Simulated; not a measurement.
Given this structure:

```xyz
8
Lattice="5.7880 0.0000 0.0000 0.0000 5.7880 0.0000 0.0000 0.0000 5.7880" Properties=species:S:1:pos:R:3 pbc="T T T"
In    0.0000    0.0000    0.0000
P     1.4470    1.4470    1.4470
In    0.0000    2.8940    2.8940
P     1.4470    4.3410    4.3410
In    2.8940    0.0000    2.8940
P     4.3410    1.4470    4.3410
In    2.8940    2.8940    0.0000
P     4.3410    4.3410    1.4470
```

### What does this file describe?

Chemical formula InP. The lattice is face-centred cubic and the space group F-43m (No. 216). Prototype: zinc blende (sphalerite type). The cell has 8 atoms, namely 4 In, 4 P. The polyhedra are InP4 tetrahedra; they share corners. Each In atom has four P in a tetrahedral arrangement at 2.51 Å around it. The coordination shell of P holds four In in a tetrahedral arrangement at 2.51 Å. The bonds build a three-dimensional framework.

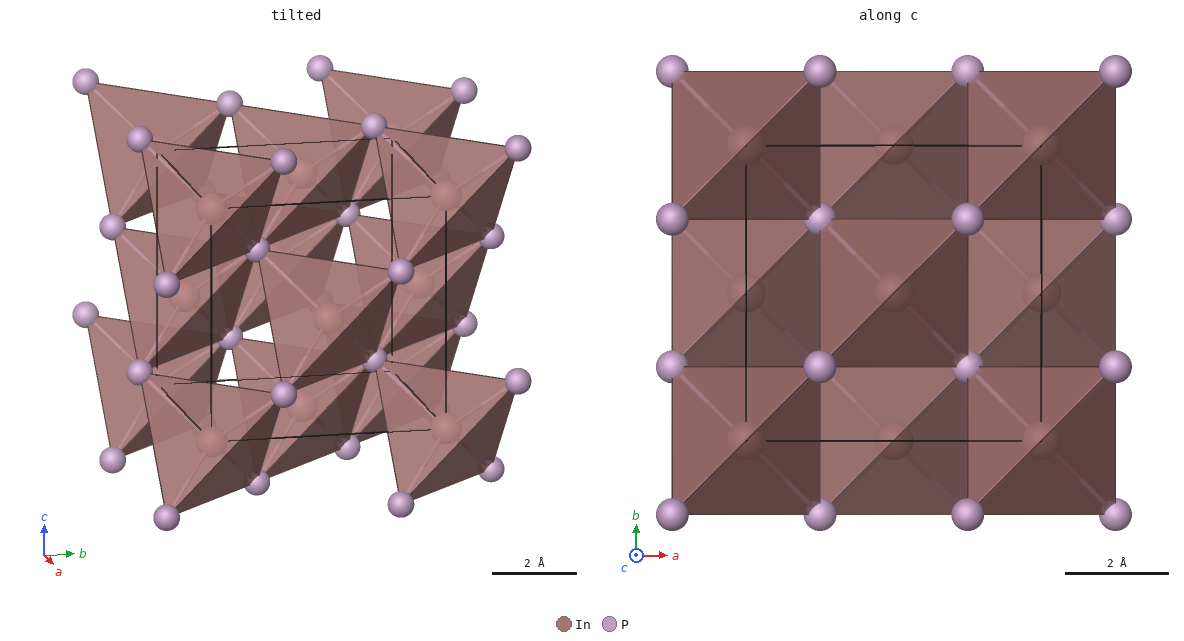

Polyhedral representation of a periodic structure, projected slightly off an axis and along the c axis. The lines enclose the conventional unit cell; boundary atoms appear with their images. A few atoms beyond the faces are included.

Provenance: a structure based on an entry of the Crystallography Open Database. The cell was then strained or its atoms displaced on purpose. It was run through an electronic-structure code as a DFT input.

The LDA single point behind this (2 atoms in its input) needed 1.9 s on one thread of Intel Xeon Platinum 8488C (Sapphire Rapids), with a peak memory of 0.39 GiB. Command: `dft run input.yaml --threads 1 --pin off --max-ram 3072MiB --backend cpu --events-out ev --progress --plain --runs-dir out`. The host was shared with other jobs. The program was a development build.
